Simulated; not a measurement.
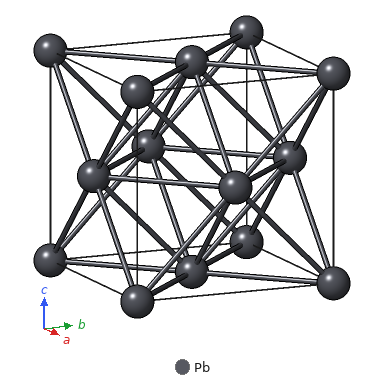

System: Pb, space group Fm-3m (No. 225). The picture shows the conventional cell.

Starting cell:
```
Pb
1.0
     0.00000    2.47954    2.47954
     2.47954    0.00000    2.47954
     2.47954    2.47954    0.00000
Pb
1
Direct
  0.00000 0.00000 0.00000
```

One of the inputs:
```
crystal:
  lattice:
    - [0.0, 2.4544938816, 2.4544938816]
    - [2.4544938816, 0.0, 2.4544938816]
    - [2.4544938816, 2.4544938816, 0.0]
  atoms:
    - { symbol: Pb, position: [0.0, 0.0, 0.0] }
basis:
  ecutwfc: 420
kpoints:
  mp_grid: { grid: [14, 14, 14] }
hamiltonian:
  xc: pbe
  dispersion: d3bj
scf:
  occupations: { method: gaussian, width: 0.1 }
output:
  forces: true
  stress: true
  eigenvalues: true
  write_density: true
  write_potential: true
  elf: true
  volumetric_format: npy
```

Launched with:
```bash
dft run input.yaml --threads 1 --pin off --max-ram 2560MiB --backend cpu --events-out ev --progress --plain --runs-dir out
```

Calculation: third-order Birch-Murnaghan fit to density functional energies at scaled volumes of the given relaxed cell, shape and atoms relaxed at each volume (as far as symmetry leaves them free); energies count from the fitted minimum; plane waves with PAW datasets, Γ-centred k mesh. Level: PBE with D3(BJ), no spin polarisation.

wave cutoff 420 eV; k mesh 14×14×14; occupations Gaussian; smearing width 0.1 eV.

What does the calculation give for the energy above the minimum and pressure against volume? The volume takes the values 26.830, 27.745, 28.660, 29.574, 30.489, 31.404, 32.318, 33.538 Å³/atom.

A third-order Birch–Murnaghan fit gives V0 = 30.48 Å³/atom, B0 = 45 GPa and B′ = 5.3. The energy above the minimum is 80.2 meV/atom at volume 26.830 Å³/atom and 35.2 meV/atom at 33.538 Å³/atom; the lowest computed point is at volume 30.489 Å³/atom (0.0 meV/atom). The pressure falls from 7.97 GPa at volume 26.830 Å³/atom to −3.30 GPa at 33.538 Å³/atom, and changes sign near 30.5 Å³/atom. The solid is metallic at every point.

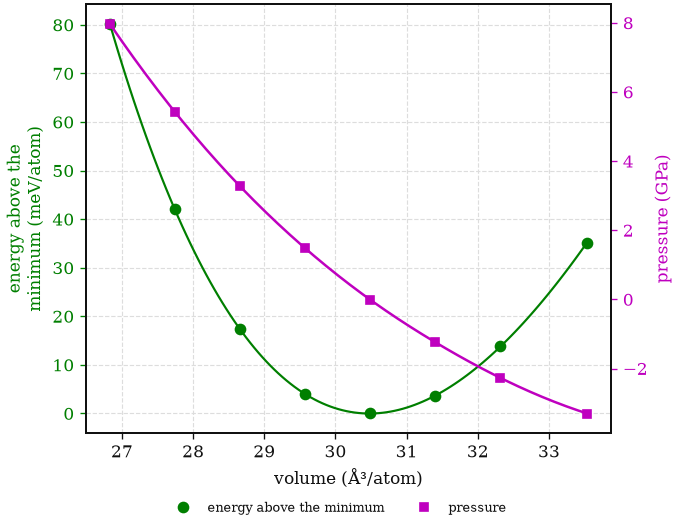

Wall times, where recorded: PBE+D3(BJ) single point (7 runs), 1.7 to 2.5 s each; PBE+D3(BJ) cell relaxation, 6.6 s. They ran on one thread of Arm Neoverse V1. This isn't a like-for-like benchmark. The hosts were shared with other jobs. The program was a development build.
